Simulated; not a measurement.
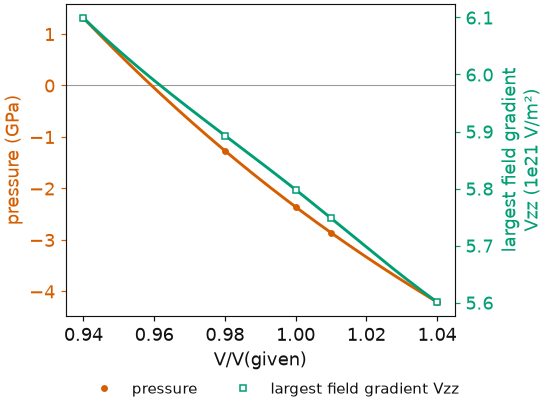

Caption: Pressure and largest field gradient Vzz against V/V(given) for SrGaSiH, space group P3m1 (No. 156).

V(given) is 19.00 Å³/atom.

The pressure falls from 1.310 GPa at V/V(given) 0.94 to −4.207 GPa at 1.04, and changes sign near 0.96. The largest field gradient Vzz falls from 6.099 1e21 V/m² at V/V(given) 0.94 to 5.601 1e21 V/m² at 1.04. The volume at zero pressure from a fit of the pressures is 18.2 Å³/atom. The bulk modulus from that fit is 61.9 GPa.

Calculation: periodic Kohn-Sham DFT of a crystal at fixed atoms, scaled to the stated factor times the given cell; pressure positive in compression. Level: PBEsol.

method frozen-core PAW; relativity scalar; k mesh 7×7×5; occupations Fermi–Dirac; smearing width 0.02 eV; wave cutoff 420 eV; PAW set soft_2.

Cell as given: a = 4.188 Å, b = 4.188 Å, c = 5.003 Å, α = 90.00°, β = 90.00°, γ = 120.00°; 4 atoms.

Limits of the calculation: PAW files made with PBE; small gap, it may come from the mesh; the atomic fractions, and in a volume scan the shape, are frozen while scaling, which makes layered, chain and framework solids too stiff.

Input of one of the runs behind the figure:
```
crystal:
  lattice:
    - [4.1880995698, 0.0, 0.0]
    - [-2.0940497849, 3.627000621, 0.0]
    - [0.0, 0.0, 5.0025]
  atoms:
    - { symbol: Sr, position: [0.0, 0.0, 0.0] }
    - { symbol: Ga, position: [0.6666666667, 0.3333333333, 0.5494] }
    - { symbol: Si, position: [0.3333333333, 0.6666666667, 0.4444] }
    - { symbol: H, position: [0.6666666667, 0.3333333333, 0.9031] }
kpoints:
  mp_grid: { grid: [7, 7, 5] }
  band_path:
    path:
      - [0.0, 0.0, 0.0]
      - [0.5, 0.0, 0.0]
      - [0.3333333333, 0.3333333333, 0.0]
      - [0.0, 0.0, 0.0]
      - [0.0, 0.0, 0.5]
      - [0.5, 0.0, 0.5]
      - [0.3333333333, 0.3333333333, 0.5]
      - [0.0, 0.0, 0.5]
      - [0.5, 0.0, 0.5]
    npoints: 14
scf:
  occupations: { method: fermi_dirac, width: 0.02 }
hamiltonian:
  xc: pbesol
  pseudopotentials: { kind: paw }
output:
  forces: true
  stress: true
  eigenvalues: true
  efg: { contact_densities: true }
  populations: true
  bader: true
  dos: { projected: true, de: 0.2, e_range: [-14, 8] }
  write_density: true
  write_potential: true
  elf: true
  volumetric_format: npy
```

Launched with:
```bash
dft run input.yaml --threads 1 --pin off --max-ram 4096MiB --backend cpu --events-out ev --progress --plain --runs-dir out
```

Cost: 5 timed runs behind this (inputs of 4 atoms) took 7.8 to 80 s of wall time each (median 9.7 s), on one thread of AMD EPYC 7R43 (Zen 3). The hosts were shared, so the times are rough. The program was a development build.
